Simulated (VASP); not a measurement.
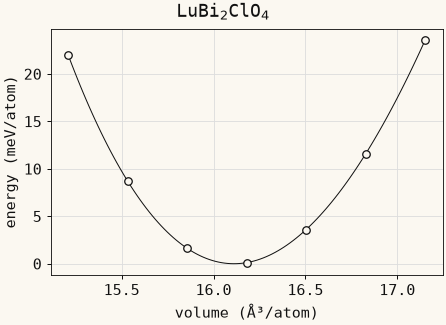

The figure shows the energy against volume for LuBi₂ClO₄, space group P4/mmm (No. 123).

The given structure:
```cif
data_structure
_symmetry_space_group_name_H-M 'P 1'
_symmetry_Int_Tables_number 1
_cell_length_a 3.8232
_cell_length_b 3.8232
_cell_length_c 8.8560
_cell_angle_alpha 90.000
_cell_angle_beta 90.000
_cell_angle_gamma 90.000
_cell_volume 129.45
loop_
_atom_site_label
_atom_site_type_symbol
_atom_site_fract_x
_atom_site_fract_y
_atom_site_fract_z
_atom_site_occupancy
Bi1 Bi 0.50000 0.50000 0.28070 1
Bi2 Bi 0.50000 0.50000 0.71930 1
Lu1 Lu 0.00000 0.00000 0.00000 1
Cl1 Cl 0.00000 0.00000 0.50000 1
O1 O 0.00000 0.50000 0.15200 1
O2 O 0.50000 0.00000 0.15200 1
O3 O 0.00000 0.50000 0.84800 1
O4 O 0.50000 0.00000 0.84800 1
```

Method: plane-wave DFT, no spin polarisation; energies at scaled volumes of the given cell, shape and fractions fixed, counted from the fit's minimum, third-order Birch-Murnaghan fit (VASP 6.6.1). Level: PBEsol.

```tsv
setting	value
k mesh	7×7×3
occupations	Fermi–Dirac
smearing width	0.05 eV
potentials	VASP PAW PBE potentials, recommended
wave cutoff	520 eV
```

From this curve and the settings, what does the calculation give for the pressure at the same points?

The pressure falls from 8.01 GPa at volume 15.21 Å³/atom to −7.04 GPa at 17.15 Å³/atom, and changes sign near 16.09 Å³/atom.

```csv
volume (Å³/atom),pressure (GPa)
15.21,8.01
15.53,4.78
15.86,1.88
16.18,-0.73
16.50,-3.06
16.83,-5.17
17.15,-7.04
```

Note: spin-orbit coupling left out, heavy elements; the atomic fractions, and in a volume scan the shape, are frozen while scaling, which makes layered, chain and framework solids too stiff.

Wall time of the runs with 8 atoms in the input: PBEsol equation of state (7 runs), 76 s to 12 min each; PBEsol single point, 1.8 min. They ran on 2 MPI ranks of Intel Xeon Platinum 8488C (Sapphire Rapids). Launch command: `mpirun -np 2 vasp_std > vasp.out`. Each time covers all that its run computed. The hosts were shared, so the times are rough.
